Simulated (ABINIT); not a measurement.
Electronic-structure run of BaZrO₃ (part 4 of 4)

BaZrO₃ (5 atoms in the cell); Kohn-Sham DFT of a periodic cell, HCTH407, JTH PAW PBE v2.0, no spin polarisation (ABINIT 10.8.3); cutoff 625.86 eV, 6×6×6 k-mesh, fermi-dirac of 0.05 eV. The structure derives from an entry of the Crystallography Open Database.

Geometry of the input (Å; fractional positions):
```
4.1913  0.0000  0.0000
0.0000  4.1913  0.0000
0.0000  0.0000  4.1913
Ba 0.0000  0.0000  0.0000
Zr 0.5000  0.5000  0.5000
O  0.5000  0.5000  0.0000
O  0.5000  0.0000  0.5000
O  0.0000  0.5000  0.5000
```

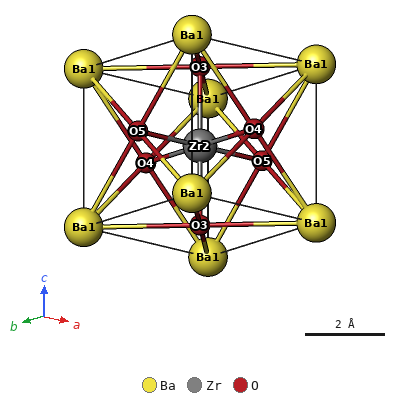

*The structure as given in the input (ball-and-stick view of the cell of the calculation, seen at an oblique angle; atoms are numbered from 1 in the order of the input).*

### Output, continued
```
  3.24E-13  1.79E-13  7.42E-13  1.56E-13  3.36E-13  1.75E-13  5.28E-13  2.22E-13
  5.12E-13  6.55E-13  2.79E-13  2.00E-13  3.09E-13  3.63E-13  3.52E-13  2.63E-13
  2.68E-13  5.93E-13  2.56E-13  5.11E-13  9.62E-13  3.06E-13  9.23E-13  3.19E-13
  7.46E-13  6.53E-13  9.38E-13  4.96E-09
 -1.5720E+00 -7.8012E-01 -7.6597E-01 -7.6597E-01 -7.6430E-01 -4.3662E-01
 -4.2033E-01 -3.8786E-01 -2.1719E-01 -2.1719E-01 -2.1233E-01  4.0986E-02
  1.0720E-01  1.0720E-01  1.1262E-01  1.1262E-01  1.1278E-01  1.1749E-01
  1.5743E-01  1.5743E-01  3.1079E-01  3.8302E-01  3.8302E-01  4.2280E-01
  4.3276E-01  4.3892E-01  4.4879E-01  4.9120E-01

--- !ResultsGS
iteration_state: {dtset: 2, }
comment   : Summary of ground state results
lattice_vectors:
- [  7.9204847,   0.0000000,   0.0000000, ]
- [  0.0000000,   7.9204847,   0.0000000, ]
- [  0.0000000,   0.0000000,   7.9204847, ]
lattice_lengths: [   7.92048,    7.92048,    7.92048, ]
lattice_angles: [ 90.000,  90.000,  90.000, ] # degrees, (23, 13, 12)
lattice_volume:   4.9688430E+02
convergence: {deltae:  0.000E+00, res2:  0.000E+00, residm:  9.990E-13, diffor:  0.000E+00, }
etotal    :  -1.22514198E+02
entropy   :   0.00000000E+00
fermie    :   2.36855606E-01
cartesian_stress_tensor: null
pressure_GPa: null
xred      :
- [  0.0000E+00,   0.0000E+00,   0.0000E+00, Ba]
- [  5.0000E-01,   5.0000E-01,   5.0000E-01, Zr]
- [  5.0000E-01,   5.0000E-01,   0.0000E+00,  O]
- [  5.0000E-01,   0.0000E+00,   5.0000E-01,  O]
- [  0.0000E+00,   5.0000E-01,   5.0000E-01,  O]
cartesian_forces: null
force_length_stats: {min: null, max: null, mean: null, }
...

 Integrated electronic density in atomic spheres:
 ------------------------------------------------
 Atom  Sphere_radius  Integrated_density
    1        2.31519          6.56783083
    2        2.22030          9.03388871
    3        1.41465          4.58698580
    4        1.41465          4.58698580
    5        1.41465          4.58698580

================================================================================

 ----iterations are completed or convergence reached----

 Mean square residual over all n,k,spin=   51.186E-14; max=  99.901E-14
 reduced coordinates (array xred) for    5 atoms
       0.000000000000      0.000000000000      0.000000000000
       0.500000000000      0.500000000000      0.500000000000
       0.500000000000      0.500000000000      0.000000000000
       0.500000000000      0.000000000000      0.500000000000
       0.000000000000      0.500000000000      0.500000000000

 cartesian coordinates (angstrom) at end:
    1      0.00000000000000     0.00000000000000     0.00000000000000
    2      2.09566999858119     2.09566999858119     2.09566999858119
    3      2.09566999858119     2.09566999858119     0.00000000000000
    4      2.09566999858119     0.00000000000000     2.09566999858119
    5      0.00000000000000     2.09566999858119     2.09566999858119
 length scales=  1.000000000000  1.000000000000  1.000000000000 bohr
              =  0.529177210544  0.529177210544  0.529177210544 angstroms
 Eigenvalues (hartree) for nkpt=  34  k points:
 kpt#   1, nband= 28, wtk=  1.00000, kpt=  0.0000  0.0000  0.0000 (reduced coord)
  -1.57215   -0.77186   -0.76619   -0.76619   -0.76619   -0.43092   -0.42110   -0.42110
  -0.21946   -0.21946   -0.21946    0.12141    0.12141    0.12141    0.13976    0.13976
   0.13976    0.16572    0.16572    0.16572    0.29635    0.29635    0.29635    0.36278
   0.36278    0.41278    0.43950    0.43950
 kpt#   2, nband= 28, wtk=  1.00000, kpt=  0.0000  0.1000  0.0000 (reduced coord)
  -1.57214   -0.77271   -0.76617   -0.76617   -0.76598   -0.43063   -0.42102   -0.41902
  -0.21925   -0.21925   -0.21877    0.11573    0.12031    0.12031    0.13635    0.13635
   0.13731    0.15581    0.16439    0.16439    0.29754    0.30450    0.30450    0.36826
   0.36864    0.42031    0.43953    0.45192
 kpt#   3, nband= 28, wtk=  1.00000, kpt=  0.0000  0.2000  0.0000 (reduced coord)
  -1.57211   -0.77486   -0.76612   -0.76612   -0.76549   -0.43162   -0.42083   -0.41161
  -0.21869   -0.21869   -0.21697    0.09755    0.11722    0.11722    0.12828    0.12828
   0.13129    0.13730    0.16172    0.16172    0.30081    0.32525    0.32525    0.38266
   0.38458    0.43956    0.43960    0.47411
 kpt#   4, nband= 28, wtk=  1.00000, kpt=  0.0000  0.3000  0.0000 (reduced coord)
  -1.57207   -0.77739   -0.76605   -0.76605   -0.76492   -0.43386   -0.42059   -0.40092
  -0.21798   -0.21798   -0.21477    0.07114    0.11289    0.11289    0.11995    0.11995
   0.12356    0.12447    0.15936    0.15936    0.30523    0.35111    0.35111    0.40088
   0.40588    0.43957    0.46180    0.46639
 kpt#   5, nband= 28, wtk=  1.00000, kpt=  0.0000  0.4000  0.0000 (reduced coord)
  -1.57204   -0.77937   -0.76599   -0.76599   -0.76447   -0.43585   -0.42040   -0.39158
  -0.21741   -0.21741   -0.21300    0.04927    0.10886    0.10886    0.11445    0.11445
   0.11551    0.11936    0.15791    0.15791    0.30917    0.37362    0.37362    0.41643
   0.42491    0.43928    0.45241    0.49286
 kpt#   6, nband= 28, wtk=  1.00000, kpt=  0.0000  0.5000  0.0000 (reduced coord)
  -1.57203   -0.78012   -0.76597   -0.76597   -0.76430   -0.43662   -0.42033   -0.38786
  -0.21719   -0.21719   -0.21233    0.04099    0.10720    0.10720    0.11262    0.11262
   0.11278    0.11749    0.15743    0.15743    0.31079    0.38302    0.38302    0.42280
   0.43276    0.43892    0.44879    0.49120
 kpt#   7, nband= 28, wtk=  1.00000, kpt=  0.1000  0.5000  0.0000 (reduced coord)
  -1.57202   -0.77973   -0.76681   -0.76595   -0.76459   -0.43466   -0.41878   -0.38830
  -0.21764   -0.21684   -0.21324    0.04077    0.09164    0.10570    0.10608    0.11033
   0.11832    0.13453    0.14829    0.15540    0.31793    0.38282    0.38400    0.42708
   0.43867    0.44644    0.45443    0.48051
 kpt#   8, nband= 28, wtk=  1.00000, kpt=  0.2000  0.5000  0.0000 (reduced coord)
  -1.57199   -0.77862   -0.76898   -0.76590   -0.76541   -0.43069   -0.41336   -0.38943
  -0.21877   -0.21592   -0.21557    0.04025    0.07189    0.09488    0.10160    0.10455
   0.12470    0.13587    0.15124    0.15166    0.33609    0.38251    0.38865    0.43778
   0.44880    0.45554    0.46935    0.47691
 kpt#   9, nband= 28, wtk=  1.00000, kpt=  0.3000  0.5000  0.0000 (reduced coord)
  -1.57195   -0.77700   -0.77157   -0.76669   -0.76584   -0.42763   -0.40437   -0.39084
  -0.22005   -0.21837   -0.21477    0.03966    0.05623    0.06994    0.09633    0.09771
   0.13242    0.13578    0.14769    0.16343    0.35802    0.38237    0.39806    0.43549
   0.44987    0.48199    0.48459    0.48854
 kpt#  10, nband= 28, wtk=  1.00000, kpt=  0.4000  0.5000  0.0000 (reduced coord)
  -1.57192   -0.77528   -0.77362   -0.76813   -0.76579   -0.42594   -0.39588   -0.39199
  -0.22101   -0.22055   -0.21382    0.03869    0.04622    0.04877    0.09204    0.09239
   0.13855    0.13925    0.14568    0.16980    0.37566    0.38237    0.40875    0.42424
   0.45884    0.48909    0.50514    0.50810
 kpt#  11, nband= 28, wtk=  1.00000, kpt=  0.5000  0.5000  0.0000 (reduced coord)
  -1.57191   -0.77438   -0.77438   -0.76891   -0.76577   -0.42540   -0.39243   -0.39243
  -0.22136   -0.22136   -0.21345    0.03654    0.04251    0.04278    0.09041    0.09041
   0.14086    0.14086    0.14506    0.17174    0.38240    0.38240    0.41367    0.42009
   0.46212    0.49042    0.51186    0.51186
 kpt#  12, nband= 28, wtk=  1.00000, kpt=  0.4286  0.4286  0.0000 (reduced coord)
  -1.57192   -0.77492   -0.77399   -0.76809   -0.76579   -0.42592   -0.39411   -0.39392
  -0.22134   -0.22023   -0.21383    0.04097    0.04590    0.04718    0.09222    0.09233
   0.13728    0.14059    0.14568    0.16987    0.37867    0.37900    0.40741    0.42510
   0.45870    0.48916    0.50296    0.51052
 kpt#  13, nband= 28, wtk=  1.00000, kpt=  0.3571  0.3571  0.0000 (reduced coord)
  -1.57195   -0.77570   -0.77290   -0.76651   -0.76584   -0.42714   -0.39879   -0.39806
  -0.22122   -0.21758   -0.21484    0.05357    0.05516    0.06015    0.09752    0.09753
   0.12970    0.13998    0.14762    0.16490    0.36806    0.36849    0.39026    0.43661
   0.44889    0.47946    0.48585    0.48654
 kpt#  14, nband= 28, wtk=  1.00000, kpt=  0.2857  0.2857  0.0000 (reduced coord)
  -1.57200   -0.77592   -0.77129   -0.76593   -0.76518   -0.42832   -0.40537   -0.40392
  -0.22093   -0.21617   -0.21516    0.06939    0.07228    0.07919    0.10450    0.10587
   0.12480    0.13960    0.15093    0.15850    0.35144    0.35219    0.36816    0.42940
   0.44418    0.44787    0.47549    0.48097
 kpt#  15, nband= 28, wtk=  1.00000, kpt=  0.2143  0.2143  0.0000 (reduced coord)
  -1.57205   -0.77536   -0.76947   -0.76602   -0.76457   -0.42901   -0.41229   -0.41029
  -0.22048   -0.21750   -0.21463    0.08652    0.09349    0.10041    0.11143    0.11635
   0.12853    0.13997    0.15320    0.15545    0.33141    0.33356    0.34516    0.40729
   0.41184    0.44679    0.47074    0.47327
 kpt#  16, nband= 28, wtk=  1.00000, kpt=  0.1429  0.1429  0.0000 (reduced coord)
  -1.57210   -0.77412   -0.76779   -0.76611   -0.76481   -0.42949   -0.41776   -0.41591
  -0.21999   -0.21857   -0.21620    0.10343    0.11112    0.11689    0.11929    0.12735
   0.14040    0.14245    0.15348    0.16037    0.31325    0.31537    0.32305    0.38480
   0.38579    0.43649    0.45366    0.47463
 kpt#  17, nband= 28, wtk=  1.00000, kpt=  0.0714  0.0714  0.0000 (reduced coord)
  -1.57213   -0.77264   -0.76662   -0.76617   -0.76564   -0.43036   -0.42048   -0.41974
  -0.21961   -0.21924   -0.21844    0.11639    0.11957    0.12027    0.13375    0.13623
   0.13992    0.15859    0.16106    0.16424    0.30078    0.30160    0.30439    0.36857
   0.36874    0.42045    0.44284    0.44910
 kpt#  18, nband= 28, wtk=  1.00000, kpt=  0.0000  0.0000  0.0000 (reduced coord)
  -1.57215   -0.77186   -0.76619   -0.76619   -0.76619   -0.43092   -0.42110   -0.42110
  -0.21946   -0.21946   -0.21946    0.12141    0.12141    0.12141    0.13976    0.13976
   0.13976    0.16572    0.16572    0.16572    0.29635    0.29635    0.29635    0.36278
   0.36278    0.41278    0.43950    0.43950
 kpt#  19, nband= 28, wtk=  1.00000, kpt=  0.0556  0.0556  0.0556 (reduced coord)
  -1.57214   -0.77255   -0.76645   -0.76645   -0.76557   -0.43031   -0.42024   -0.42024
  -0.21950   -0.21950   -0.21840    0.11689    0.12006    0.12006    0.13504    0.13504
   0.14070    0.16018    0.16234    0.16234    0.30133    0.30191    0.30191    0.36814
   0.36814    0.41983    0.44539    0.44539
 kpt#  20, nband= 28, wtk=  1.00000, kpt=  0.1111  0.1111  0.1111 (reduced coord)
  -1.57210   -0.77378   -0.76716   -0.76716   -0.76459   -0.42831   -0.41776   -0.41776
  -0.21974   -0.21974   -0.21572    0.10462    0.11520    0.11520    0.12367    0.12367
   0.14345    0.14631    0.15492    0.15492    0.31535    0.31549    0.31549    0.38346
   0.38346    0.43535    0.46167    0.46167
 kpt#  21, nband= 28, wtk=  1.00000, kpt=  0.1667  0.1667  0.1667 (reduced coord)
  -1.57206   -0.77463   -0.76825   -0.76825   -0.76418   -0.42459   -0.41385   -0.41385
  -0.22054   -0.22054   -0.21289    0.08852    0.10536    0.10536    0.11040    0.11040
   0.12870    0.14774    0.14908    0.14908    0.33260    0.33260    0.33586    0.40574
   0.40574    0.44364    0.48449    0.48475
 kpt#  22, nband= 28, wtk=  1.00000, kpt=  0.2222  0.2222  0.2222 (reduced coord)
  -1.57200   -0.77482   -0.76956   -0.76956   -0.76462   -0.41897   -0.40885   -0.40885
  -0.22223   -0.22223   -0.21184    0.07407    0.09086    0.09086    0.09892    0.09892
   0.11016    0.14793    0.14793    0.15317    0.35135    0.35135    0.35878    0.42991
   0.42991    0.44340    0.48857    0.48857
 kpt#  23, nband= 28, wtk=  1.00000, kpt=  0.2778  0.2778  0.2778 (reduced coord)
  -1.57194   -0.77443   -0.77093   -0.77093   -0.76574   -0.41173   -0.40327   -0.40327
  -0.22488   -0.22488   -0.21405    0.06551    0.07445    0.07445    0.09099    0.09099
   0.09248    0.15105    0.15105    0.15915    0.37076    0.37076    0.37853    0.44415
   0.44919    0.44919    0.48179    0.48179
 kpt#  24, nband= 28, wtk=  1.00000, kpt=  0.3333  0.3333  0.3333 (reduced coord)
  -1.57188   -0.77385   -0.77219   -0.77219   -0.76702   -0.40367   -0.39772   -0.39772
  -0.22816   -0.22816   -0.21956    0.05932    0.05932    0.06320    0.07816    0.08614
   0.08614    0.15728    0.15728    0.16497    0.38913    0.38913    0.39121    0.44568
   0.44846    0.44846    0.48544    0.48544
 kpt#  25, nband= 28, wtk=  1.00000, kpt=  0.3889  0.3889  0.3889 (reduced coord)
  -1.57183   -0.77363   -0.77320   -0.77320   -0.76778   -0.39610   -0.39296   -0.39296
  -0.23139   -0.23139   -0.22658    0.04734    0.04734    0.05902    0.07469    0.08353
   0.08353    0.16501    0.16501    0.16989    0.39818    0.40313    0.40313    0.43440
   0.43440    0.44199    0.49792    0.49792
 kpt#  26, nband= 28, wtk=  1.00000, kpt=  0.4444  0.4444  0.4444 (reduced coord)
  -1.57180   -0.77389   -0.77385   -0.77385   -0.76785   -0.39059   -0.38972   -0.38972
  -0.23377   -0.23377   -0.23240    0.03969    0.03969    0.05236    0.07944    0.08232
   0.08232    0.17167    0.17167    0.17319    0.40235    0.40642    0.40642    0.42775
   0.42775    0.43326    0.50728    0.50728
 kpt#  27, nband= 28, wtk=  1.00000, kpt=  0.5000  0.5000  0.5000 (reduced coord)
  -1.57179   -0.77408   -0.77408   -0.77408   -0.76777   -0.38856   -0.38856   -0.38856
  -0.23465   -0.23465   -0.23465    0.03707    0.03707    0.04978    0.08198    0.08198
   0.08198    0.17435    0.17435    0.17435    0.40415    0.40415    0.40415    0.42836
   0.42836    0.42836    0.51064    0.51064
 kpt#  28, nband= 28, wtk=  1.00000, kpt=  0.4286  0.5000  0.4286 (reduced coord)
  -1.57180   -0.77413   -0.77371   -0.77369   -0.76786   -0.39123   -0.39026   -0.38894
  -0.23383   -0.23337   -0.23234    0.03816    0.04141    0.05294    0.07893    0.08217
   0.08277    0.17087    0.17172    0.17330    0.40250    0.40462    0.40866    0.42507
   0.43071    0.43319    0.50450    0.50959
 kpt#  29, nband= 28, wtk=  1.00000, kpt=  0.3571  0.5000  0.3571 (reduced coord)
  -1.57184   -0.77452   -0.77266   -0.77261   -0.76787   -0.39851   -0.39493   -0.38974
  -0.23153   -0.22989   -0.22657    0.03931    0.05376    0.06341    0.07187    0.08292
   0.08593    0.16185    0.16563    0.16993    0.39474    0.40169    0.41607    0.42083
   0.43918    0.44664    0.48943    0.50681
 kpt#  30, nband= 28, wtk=  1.00000, kpt=  0.2857  0.5000  0.2857 (reduced coord)
  -1.57188   -0.77556   -0.77109   -0.77101   -0.76737   -0.40854   -0.40149   -0.39029
  -0.22812   -0.22514   -0.22019    0.03962    0.06616    0.07210    0.07774    0.08475
   0.09459    0.15065    0.15854    0.16377    0.37952    0.39575    0.40407    0.43755
   0.45170    0.45658    0.47126    0.50345
 kpt#  31, nband= 28, wtk=  1.00000, kpt=  0.2143  0.5000  0.2143 (reduced coord)
  -1.57194   -0.77709   -0.76929   -0.76921   -0.76641   -0.41915   -0.40853   -0.39011
  -0.22424   -0.22020   -0.21611    0.03982    0.06724    0.08834    0.08874    0.09237
   0.11261    0.14159    0.15086    0.15446    0.35877    0.38984    0.39301    0.45366
   0.45507    0.45523    0.46370    0.49459
 kpt#  32, nband= 28, wtk=  1.00000, kpt=  0.1429  0.5000  0.1429 (reduced coord)
  -1.57198   -0.77862   -0.76761   -0.76755   -0.76537   -0.42830   -0.41469   -0.38926
  -0.22065   -0.21603   -0.21534    0.04025    0.07726    0.09437    0.09750    0.10592
   0.13385    0.14153    0.14167    0.14234    0.33631    0.38564    0.38595    0.43835
   0.44721    0.46557    0.47356    0.47429
 kpt#  33, nband= 28, wtk=  1.00000, kpt=  0.0714  0.5000  0.0714 (reduced coord)
  -1.57202   -0.77972   -0.76641   -0.76639   -0.76459   -0.43446   -0.41886   -0.38829
  -0.21811   -0.21646   -0.21328    0.04076    0.09401    0.10319    0.10443    0.10781
   0.12874    0.12907    0.15080    0.15183    0.31804    0.38332    0.38354    0.42714
   0.43798    0.44794    0.45512    0.48396
 kpt#  34, nband= 28, wtk=  1.00000, kpt=  0.0000  0.5000  0.0000 (reduced coord)
  -1.57203   -0.78012   -0.76597   -0.76597   -0.76430   -0.43662   -0.42033   -0.38786
  -0.21719   -0.21719   -0.21233    0.04099    0.10720    0.10720    0.11262    0.11262
   0.11278    0.11749    0.15743    0.15743    0.31079    0.38302    0.38302    0.42280
   0.43276    0.43892    0.44879    0.49120

== END DATASET(S) ==============================================================
================================================================================

 -outvars: echo values of variables after computation  --------
            acell      1.0000000000E+00  1.0000000000E+00  1.0000000000E+00 Bohr
           etotal1    -1.2251419820E+02
            fcart1    -0.0000000000E+00 -0.0000000000E+00 -0.0000000000E+00
                      -0.0000000000E+00 -0.0000000000E+00 -0.0000000000E+00
                      -0.0000000000E+00 -0.0000000000E+00 -0.0000000000E+00
                      -0.0000000000E+00 -0.0000000000E+00 -0.0000000000E+00
                      -0.0000000000E+00 -0.0000000000E+00 -0.0000000000E+00
            rprim      7.9204846952E+00  0.0000000000E+00  0.0000000000E+00
                       0.0000000000E+00  7.9204846952E+00  0.0000000000E+00
                       0.0000000000E+00  0.0000000000E+00  7.9204846952E+00
           strten1    -1.9082449838E-04 -1.9082449838E-04 -1.9082449838E-04
                       0.0000000000E+00  0.0000000000E+00  0.0000000000E+00
           xangst      0.0000000000E+00  0.0000000000E+00  0.0000000000E+00
                       2.0956699986E+00  2.0956699986E+00  2.0956699986E+00
                       2.0956699986E+00  2.0956699986E+00  0.0000000000E+00
                       2.0956699986E+00  0.0000000000E+00  2.0956699986E+00
                       0.0000000000E+00  2.0956699986E+00  2.0956699986E+00
             xred      0.0000000000E+00  0.0000000000E+00  0.0000000000E+00
                       5.0000000000E-01  5.0000000000E-01  5.0000000000E-01
                       5.0000000000E-01  5.0000000000E-01  0.0000000000E+00
                       5.0000000000E-01  0.0000000000E+00  5.0000000000E-01
                       0.0000000000E+00  5.0000000000E-01  5.0000000000E-01
 Calculation completed.
```

### Summary

```tsv
quantity	value
outcome	converged
space group (tolerance 0.01 Å)	Pm-3m (221)
electrons treated	40
free energy	−3333.7812 eV
Fermi energy	6.445 eV
gap on the k-point mesh	3.32 eV
gap on the band path	3.32 eV
pressure	5.61 GPa
largest force (length of the vector)	under 0.001 eV/Å
wall time	1.9 min
peak memory	0.15 GiB
```

### Notes

The cell is under a pressure of 5.6 GPa at this level, so it is not at its volume of zero pressure.

Hardware: one thread of Arm Neoverse V2. The host was shared with other jobs.
